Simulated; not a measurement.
**Run report: Hf3Te2, single-point calculation (part 1 of 2)**

Hf3Te2 (5 atoms in the cell), computed with DFT PBEsol, spin-orbit coupling, plane waves, PAW.

The structure derives from a Materials Project entry. It belongs to a series of runs on one base structure; here: spin-orbit coupling: bands, spin texture, Fermi surface. Figures and captions count atoms from 1; the log counts them from 0 in places.

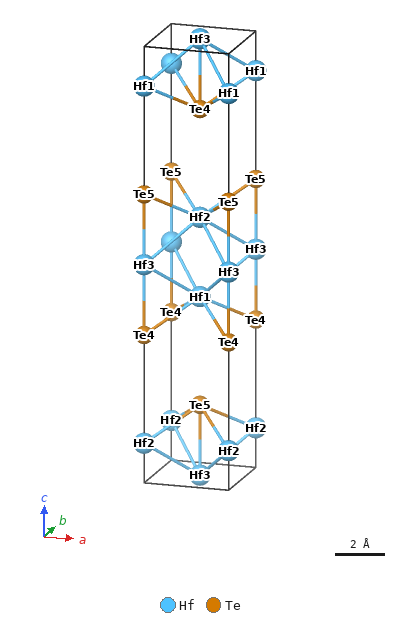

**Figure 1.** The structure (ball-and-stick view of the cell 2 times as large as that of the calculation, set on its symmetry axes, seen slightly off an axis; atoms are numbered from 1 in the order of the input). Near neighbours in the crystal (not all of them lie inside the picture): Hf has 4 Hf at 3.11 Å and 4 Te at 2.92 Å; Hf has 8 Hf at 3.11 Å and 2 Te at 3.02 Å; Te has 5 Hf at 2.92 to 3.02 Å.

Input file:
```yaml
crystal:
  lattice:
    - [-1.8390898599, 1.8390898599, 9.3863066893]
    - [1.8390898599, -1.8390898599, 9.3863066893]
    - [1.8390898599, 1.8390898599, -9.3863066893]
  atoms:
    - { symbol: Hf, position: [0.9091998625, 0.9091998625, 0.0] }
    - { symbol: Hf, position: [0.0908001375, 0.0908001375, 0.0] }
    - { symbol: Hf, position: [0.5, 0.5, 0.0] }
    - { symbol: Te, position: [0.3388904246, 0.3388904246, 0.0] }
    - { symbol: Te, position: [0.6611095754, 0.6611095754, 0.0] }
basis:
  ecutwfc: 420
  ecutrho_ratio: 4
kpoints:
  mp_grid: { grid: [10, 10, 10] }
  band_path:
    path:
      - [[0.0, 0.0, 0.0], [0.0, 0.0, 0.5], [0.25, 0.25, 0.25], [0.0, 0.5, 0.0], [0.0, 0.0, 0.0], [0.5, 0.5, -0.5], [0.25959746, 0.74040254, -0.25959746]]
      - [[-0.25959746, 0.25959746, 0.25959746], [0.0, 0.0, 0.0]]
      - [[0.0, 0.0, 0.5], [-0.01919493, 0.01919493, 0.5]]
      - [[0.5, 0.5, -0.01919493], [0.5, 0.5, -0.5]]
    npoints: 10
hamiltonian:
  xc: pbesol
scf:
  occupations: { method: gaussian, width: 0.05 }
output:
  forces: true
  stress: true
  eigenvalues: true
  populations: true
  eigenstates:
    nscf_kmesh: { grid: [14, 14, 14] }
    de_dk: true
    e_range: [-2.5, 2.5]
  write_density: true
  write_potential: true
  elf: true
  volumetric_format: npy
magnetization:
  noncollinear: true
  spin_orbit: true
```

Hardware: 8 threads of AMD EPYC (Zen 3), 32 GiB of memory available, shared host.

Launch command:
```bash
dft run input.yaml --threads 8 --pin off --max-ram 15360MiB --backend cpu --events-out ev --progress --plain --runs-dir out
```

Log:
```
basis.fft_grid_basis auto: the FFT boxes are laid along the combinations [[1, -1, 0], [0, 1, 0], [1, 0, 1]] of the cell's own vectors, 5.202, 9.740 and 3.678 Å long. The dense box has 36×72×25 points. Along the cell's own vectors, as sized, it would have 72×72×72, 5.76 times as many. Of the 16 symmetry operations that the crystal satisfies within crystal.symmetry.tolerance (time reversal apart; of a slab, those that keep its plane) the dense box along the cell's own vectors carries 16, and the one as laid loses 14 of those. basis.fft_grid_basis: typed keeps the cell's own vectors: state it where this run's energies or levels are differenced outside the engine with another run's, or held beside a run that keeps those vectors. Those combinations have planes normal to reciprocal vector 3, as the cell's own vectors have. Each planar average written beside output.write_density, output.write_potential has a row for each plane of the box: 25. The volumetric files lie along those combinations, not along the cell's own vectors: a cube or XSF file states them, and fields.json those of NumPy files.
Engine: dft, x86_64-unknown-linux-gnu
Pseudopotentials: kind: paw_fr
Pseudopotential: Hf, paw_fr, valence charge 26, recommended cutoff 420 eV (normal), Hf.paw#standard-fr
Pseudopotential: Te, paw_fr, valence charge 16, recommended cutoff 420 eV (normal), Te.paw#standard-fr
Functional definition: PBEsol
  exchange = pbesol_x
  correlation = pbesol_c
non-collinear run that drives no moment, with spin-orbit: no starting moment large enough to seed its density (crystal.atoms[].spin), no starting occupations that ask for one, no magnetisation constraint and no magnetic field, so the semilocal B_xc is pinned to zero
Crystal: 5 atoms, lattice volume = 126.987 Å³
Basis set: ecut = 420 eV, 2483 PW (Γ), FFT grids on a1−a2, a2, a1+a3, exchange–correlation on 72×144×50 points (8 copies of the dense FFT grid, shifted against one another)
Bands: 132, of which v1, the nominal top of the filled ones, is band 110 counted from 1 (109 counted from 0)
Symmetry: 16 space group operations + 16 with time reversal
Magnetic group: BNS 139.532 (UNI 1192), of the structure as read, at distance tolerance 5.0e-5 Å
k-points: 102 of 1000
Projection manifold: j_resolved (fully-relativistic pseudo-atomic orbitals)
Non-local potential: Hf, projectors of the file, l = 0: 3, l = 1: 4, l = 2: 4, l = 3: 6
Non-local potential: Te, projectors of the file, l = 0: 2, l = 1: 4, l = 2: 4, l = 3: 4
PAW form: soft (Blöchl's): semilocal exchange-correlation on the pseudo side does not see the compensation charge
PAW frozen core: Hf, regenerated for the run's functional, and the local potential with it (the file was generated under x = pbe(κ = 0.804, μ = 0.2195149727645171), c = pbe(β = 0.06672455060314922))
PAW frozen core: Te, regenerated for the run's functional, and the local potential with it (the file was generated under x = pbe(κ = 0.804, μ = 0.2195149727645171), c = pbe(β = 0.06672455060314922))
PAW one-centre angular grid: Hf, 590 points (default); XC on 64 Gauss nodes
PAW one-centre angular grid: Te, 590 points (default); XC on 64 Gauss nodes
Initial density: superposition of atomic densities (chi_scale 0.1, normalization cell, long waves 18 % of neutral atoms (reshape's long-wave potential 1.18 eV rms, cloud 3.13 Å wide))
Initial wavefunctions: pseudopotential atomic-orbital guess
Functional: x = pbesol(κ = 0.804, μ = 0.12345679012345678), c = pbesol(β = 0.046)
SCF iter   1: F=—  HF=-60689.974222 eV  |F-HF|=—  |Δ(HF+E_count)|=         —  Δρ=1.36e-1  dr2=2.92e2  dr2_m=0.00e0 (ungated)  ethr=3.10e-3  |M|=0.00e0 ∫|m|=0.00e0 μB  |m|>n=0.0e0 m-floor=0.0e0 τ_xc=0.0e0  β_m=0.30  ⟨swp⟩=6.0  Hψ=28414  notcnv=0  defer=228
preconditioner: auto → Kerker (q_TF=auto, 2.664 Å⁻¹)  [metal: Δε(μ)=0.037 eV  Ē_g=19.445 eV  σ=0.050 eV  W_gap=0.40  n_scr=42 (ndim 8)  ℏωp=32.6 eV  f_vac=0.060  D(μ)=1.69/eV (n_scr^D=4)]
spin=Noncollinear: Kerker preconditioning applied to the charge; magnetization (m_x, m_y, m_z) channels mix plain (no charge-response kernel on spin).
SCF iter   2: F=—  HF=-60677.810617 eV  |F-HF|=—  |Δ(HF+E_count)|=    1.22e1  Δρ=9.64e-2  dr2=1.70e2  dr2_m=0.00e0 (ungated)  ethr=3.10e-3  |M|=0.00e0 ∫|m|=0.00e0 μB  |m|>n=0.0e0 m-floor=0.0e0 τ_xc=0.0e0  β_m=0.62  ⟨swp⟩=2.8  Hψ=13264  notcnv=0  defer=1526
SCF iter   3: F=—  HF=-60663.545418 eV  |F-HF|=—  |Δ(HF+E_count)|=    1.43e1  Δρ=3.52e-2  dr2=1.54e1  dr2_m=0.00e0 (ungated)  ethr=3.10e-3  |M|=0.00e0 ∫|m|=0.00e0 μB  |m|>n=0.0e0 m-floor=0.0e0 τ_xc=0.0e0  β_m=0.56  ⟨swp⟩=4.0  Hψ=18357  notcnv=0  defer=1628
SCF iter   4: F=—  HF=-60661.152008 eV  |F-HF|=—  |Δ(HF+E_count)|=    2.39e0  Δρ=2.61e-2  dr2=4.27e0  dr2_m=0.00e0 (ungated)  ethr=3.10e-3  |M|=0.00e0 ∫|m|=0.00e0 μB  |m|>n=0.0e0 m-floor=0.0e0 τ_xc=0.0e0  β_m=0.64  ⟨swp⟩=4.0  Hψ=16920  notcnv=0  defer=1648
SCF iter   5: F=—  HF=-60660.428787 eV  |F-HF|=—  |Δ(HF+E_count)|=   7.23e-1  Δρ=1.30e-2  dr2=9.46e-1  dr2_m=0.00e0 (ungated)  ethr=3.10e-3  |M|=0.00e0 ∫|m|=0.00e0 μB  |m|>n=0.0e0 m-floor=0.0e0 τ_xc=0.0e0  β_m=0.78  ⟨swp⟩=3.0  Hψ=7607  notcnv=0  defer=1644
SCF iter   6: F=—  HF=-60660.216501 eV  |F-HF|=—  |Δ(HF+E_count)|=   2.12e-1  Δρ=5.81e-3  dr2=1.15e-1  dr2_m=0.00e0 (ungated)  ethr=8.60e-4  |M|=0.00e0 ∫|m|=0.00e0 μB  |m|>n=0.0e0 m-floor=0.0e0 τ_xc=0.0e0  β_m=0.80  ⟨swp⟩=2.9  Hψ=10337  notcnv=0  defer=1670
SCF iter   7: F=—  HF=-60660.209417 eV  |F-HF|=—  |Δ(HF+E_count)|=   7.08e-3  Δρ=3.49e-3  dr2=3.63e-2  dr2_m=0.00e0 (ungated)  ethr=1.04e-4  |M|=0.00e0 ∫|m|=0.00e0 μB  |m|>n=0.0e0 m-floor=0.0e0 τ_xc=0.0e0  β_m=0.71  ⟨swp⟩=2.9  Hψ=12008  notcnv=0  defer=1670
SCF iter   8: F=—  HF=-60660.194055 eV  |F-HF|=—  |Δ(HF+E_count)|=   1.54e-2  Δρ=1.92e-3  dr2=1.06e-2  dr2_m=0.00e0 (ungated)  ethr=3.30e-5  |M|=0.00e0 ∫|m|=0.00e0 μB  |m|>n=0.0e0 m-floor=0.0e0 τ_xc=0.0e0  β_m=0.69  ⟨swp⟩=2.0  Hψ=11830  notcnv=0  defer=1670
SCF iter   9: F=—  HF=-60660.191806 eV  |F-HF|=—  |Δ(HF+E_count)|=   2.25e-3  Δρ=7.00e-4  dr2=1.36e-3  dr2_m=0.00e0 (ungated)  ethr=9.65e-6  |M|=0.00e0 ∫|m|=0.00e0 μB  |m|>n=0.0e0 m-floor=0.0e0 τ_xc=0.0e0  β_m=0.85  ⟨swp⟩=2.0  Hψ=11500  notcnv=0  defer=1670
SCF iter  10: F=—  HF=-60660.192000 eV  |F-HF|=—  |Δ(HF+E_count)|=   1.94e-4  Δρ=2.35e-4  dr2=1.62e-4  dr2_m=0.00e0 (ungated)  ethr=1.24e-6  |M|=0.00e0 ∫|m|=0.00e0 μB  |m|>n=0.0e0 m-floor=0.0e0 τ_xc=0.0e0  β_m=0.92  ⟨swp⟩=2.0  Hψ=11503  notcnv=0  defer=1670
SCF iter  11: F=—  HF=-60660.191971 eV  |F-HF|=—  |Δ(HF+E_count)|=   2.90e-5  Δρ=7.27e-5  dr2=1.09e-5  dr2_m=0.00e0 (ungated)  ethr=1.47e-7  |M|=0.00e0 ∫|m|=0.00e0 μB  |m|>n=0.0e0 m-floor=0.0e0 τ_xc=0.0e0  β_m=0.96  ⟨swp⟩=2.0  Hψ=11444  notcnv=0  defer=1670
SCF iter  12: F=—  HF=-60660.191968 eV  |F-HF|=—  |Δ(HF+E_count)|=   2.24e-6  Δρ=1.94e-5  dr2=7.62e-7  dr2_m=0.00e0 (ungated)  ethr=9.88e-9  |M|=0.00e0 ∫|m|=0.00e0 μB  |m|>n=0.0e0 m-floor=0.0e0 τ_xc=0.0e0  β_m=0.97  ⟨swp⟩=2.2  Hψ=11515  notcnv=0  defer=1670
SCF iter  13: F=—  HF=-60660.191882 eV  |F-HF|=—  |Δ(HF+E_count)|=   8.66e-5  Δρ=8.97e-6  dr2=1.31e-7  dr2_m=0.00e0 (ungated)  ethr=6.93e-10  |M|=0.00e0 ∫|m|=0.00e0 μB  |m|>n=0.0e0 m-floor=0.0e0 τ_xc=0.0e0  β_m=0.81  ⟨swp⟩=2.5  Hψ=12136  notcnv=0  defer=1670
SCF iter  14: F=—  HF=-60660.191882 eV  |F-HF|=—  |Δ(HF+E_count)|=   1.68e-7  Δρ=4.44e-6  dr2=3.56e-8  dr2_m=0.00e0 (ungated)  ethr=1.19e-10  |M|=0.00e0 ∫|m|=0.00e0 μB  |m|>n=0.0e0 m-floor=0.0e0 τ_xc=0.0e0  β_m=0.90  ⟨swp⟩=2.5  Hψ=11432  notcnv=0  defer=1670
SCF iter  15: F=—  HF=-60660.191882 eV  |F-HF|=—  |Δ(HF+E_count)|=   9.77e-9  Δρ=1.82e-6  dr2=7.41e-9  dr2_m=0.00e0 (ungated)  ethr=3.24e-11  |M|=0.00e0 ∫|m|=0.00e0 μB  |m|>n=0.0e0 m-floor=0.0e0 τ_xc=0.0e0  β_m=0.88  ⟨swp⟩=2.0  Hψ=11156  notcnv=0  defer=1670
SCF iter  16: F=—  HF=-60660.191882 eV  |F-HF|=—  |Δ(HF+E_count)|=  2.55e-10  Δρ=6.84e-7  dr2=1.34e-9  dr2_m=0.00e0 (ungated)  ethr=6.74e-12  |M|=0.00e0 ∫|m|=0.00e0 μB  |m|>n=0.0e0 m-floor=0.0e0 τ_xc=0.0e0  β_m=0.85  ⟨swp⟩=2.0  Hψ=11292  notcnv=0  defer=1670
SCF iter  17: F=—  HF=-60660.191882 eV  |F-HF|=—  |Δ(HF+E_count)|=  3.86e-10  Δρ=4.43e-7  dr2=4.57e-10  dr2_m=0.00e0 (ungated)  ethr=1.22e-12  |M|=0.00e0 ∫|m|=0.00e0 μB  |m|>n=0.0e0 m-floor=0.0e0 τ_xc=0.0e0  β_m=0.66  ⟨swp⟩=2.0  Hψ=11517  notcnv=0  defer=1670
SCF iter  18: F=—  HF=-60660.191882 eV  |F-HF|=—  |Δ(HF+E_count)|=  4.80e-10  Δρ=1.47e-7  dr2=3.65e-11  dr2_m=0.00e0 (ungated)  ethr=1.00e-12  |M|=0.00e0 ∫|m|=0.00e0 μB  |m|>n=0.0e0 m-floor=0.0e0 τ_xc=0.0e0  β_m=0.83  ⟨swp⟩=2.0  Hψ=11385  notcnv=0  defer=1670
SCF iter  19: F=-60660.191882 eV  HF=-60660.191882 eV  |F-HF|=0.00e0  |Δ(HF+E_count)|=  3.64e-11  Δρ=5.01e-8  dr2=6.22e-12  dr2_m=0.00e0 (ungated)  ethr=1.00e-12  |M|=0.00e0 ∫|m|=0.00e0 μB  |m|>n=0.0e0 m-floor=0.0e0 τ_xc=0.0e0  ⟨swp⟩=14.8  Hψ=43249  notcnv=0
SCF 1 converged in 19 iterations: F = -60660.191882 eV  dr2 = 6.22e-12
  greatest PAW one-centre occupation: 0.998 electrons in one spin orbital (limit 2), on the Te atom at site 4 (counted from 0), in its partial waves of l = 2
```

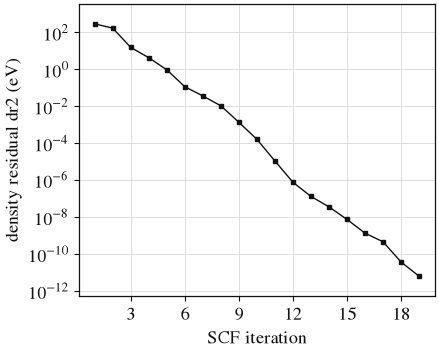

**Figure 2.** Convergence of the self-consistent field: density residual dr2 against the SCF iteration. The residual falls at every step.

```
NSCF: frozen V_eff on 94 k-points
NSCF: frozen V_eff on 244 k-points
SCF converged after 19 iterations
Magnetization: |M| = 0.0000 μB,  M = (+0.0000, +0.0000, +0.0000) μB
Absolute magnetization: 0.0000 μB (∫|m|)
  site 0: m = (+0.0000, +0.0000, +0.0000) μB, |m| = 0.0000 μB  (R = 1.20 Å)
  site 1: m = (+0.0000, +0.0000, +0.0000) μB, |m| = 0.0000 μB  (R = 1.20 Å)
  site 2: m = (+0.0000, +0.0000, +0.0000) μB, |m| = 0.0000 μB  (R = 1.25 Å)
  site 3: m = (+0.0000, +0.0000, +0.0000) μB, |m| = 0.0000 μB  (R = 1.20 Å)
  site 4: m = (+0.0000, +0.0000, +0.0000) μB, |m| = 0.0000 μB  (R = 1.20 Å)
Free energy (F): -60660.191882 eV
Harris-Foulkes:  -60660.191882 eV  (|F-HF|=0.00e0)
Internal energy: -60660.190358 eV  (E = F + TS)
E sigma→0 (E₀):  -60660.191120 eV
Entropy (-TS):   -0.001523 eV (-0.305 meV/atom)
Fermi energy:    15.305858 eV
--- Per-component energies (eV) ---
  E_band       = -573.509236
  E_kinetic    = 1636.408302
  E_local      = -24456.503258  (includes V_loc(G=0)·N_el)
  E_nonlocal   = -4335.040905
  E_hartree    = 12043.509782
  E_xc         = -1139.915033
  E_vxc        = -1007.462092  (∫ρ·V_xc dr)
  E_paw        = -29650.087927  (= ΣΔE_a)
  E_vpaw       = 3502.069620  (= ΣTr[D̂ρ^β])
  E_aug_tail   = -0.000354  (compensation charges beyond the density's cutoff)
  E_ewald      = -14763.085819
  E_core_change = 4.524853  (= ΣΔE_core)
  E_smearing   = -0.001523  (= −TS)
  E_closure    = -0.000000  (closes the sum)
  Σ components = -60660.191882   (vs F -60660.191882, Δ=0.00e0)
--- Forces (eV/Å), atoms counted from 1 ---
  atom   1  Hf     0.00000000     0.00000000     0.15340125
  atom   2  Hf     0.00000000     0.00000000    -0.15340125
  atom   3  Hf     0.00000000     0.00000000     0.00000000
  atom   4  Te     0.00000000     0.00000000     0.00736226
  atom   5  Te    -0.00000000    -0.00000000    -0.00736226
  max |Σ_I F_I| component: 1.73e-18 eV/Å
--- Stress (GPa, compression-positive) ---
       -1.543725       0.000000      -0.000000
        0.000000      -1.543725       0.000000
       -0.000000      -0.000000      -2.092888
  P = ⅓ Tr σ = -1.7268 GPa (-17.268 kbar)
--- Band table (eV; the first three rows and the last of 102) ---
```

Run time: the PBEsol single point with spin-orbit coupling behind this (5 atoms in its input) took 5.5 min of wall time on 8 threads of AMD EPYC 7R43 (Zen 3). The machine was shared, and the program was a development build.
